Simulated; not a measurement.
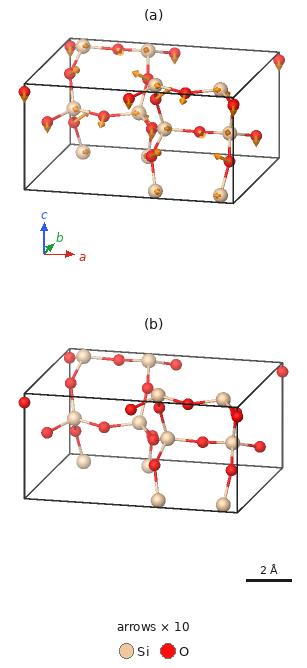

The structure of solid SiO$_{2}$ (set up in Ima2) before (top) and after (bottom) a relaxation, at one scale. The orange arrows give the displacements (the part carried along by the change of the cell is left out), 10 times their true length.

A ball-and-stick model of the conventional cell (2 times the calculation's cell), seen slightly off an axis. Lengths and directions refer to the drawn axes.

Case: volume × 0.94, shape and atoms relaxed.

Theory: DFT r2SCAN, scalar-relativistic, plane waves, PAW. (plane-wave cutoff 500 eV; k-point mesh 6 × 6 × 6; occupations gaussian; smearing width 0.02 eV; no spin polarisation; cell relaxed at fixed volume; force threshold 0.01 eV/Å; at most 30 steps)

### What changed between the two?

The run was cut off at its time limit before it had confirmed the relaxation, so the last structure need not be the relaxed one. Over 5 geometry steps the energy falls by 80.3 meV per cell of the calculation. Largest force component: 0.32 eV/Å at the start, 0.018 eV/Å at the end. The pressure goes from 5.74 to 1.66 GPa. The largest moves relative to the cell, 0.099 Å, are those of O atoms. By element the largest moves are O 0.099 Å, Si 0.036 Å. The drawn cell changes at constant volume: a 9.783 → 9.970 Å (+1.9 %), b 8.298 → 8.193 Å (−1.3 %), c 4.967 → 4.936 Å (−0.6 %). Some distances before and after: O–Si 1.599 → 1.616 Å, O–Si 1.583 → 1.598 Å. Bond angles that change, for instance: Si–O–Si 145.5° → 141.8°, Si–O–Si 152.5° → 148.9°, Si–O–Si 140.0° → 136.6°. The space group stays Ima2 (No. 46).

Run time: the r2SCAN fixed-volume relaxation behind this (12 atoms in its input) was stopped at its time limit after 5.7 min of wall time on 2 threads of Arm Neoverse V1, with a peak memory of 1.2 GiB. Command: `dft run input.yaml --threads 2 --pin off --max-ram 5120MiB --backend cpu --events-out ev --progress --plain --runs-dir out`. The host was shared, and the program was a development build.
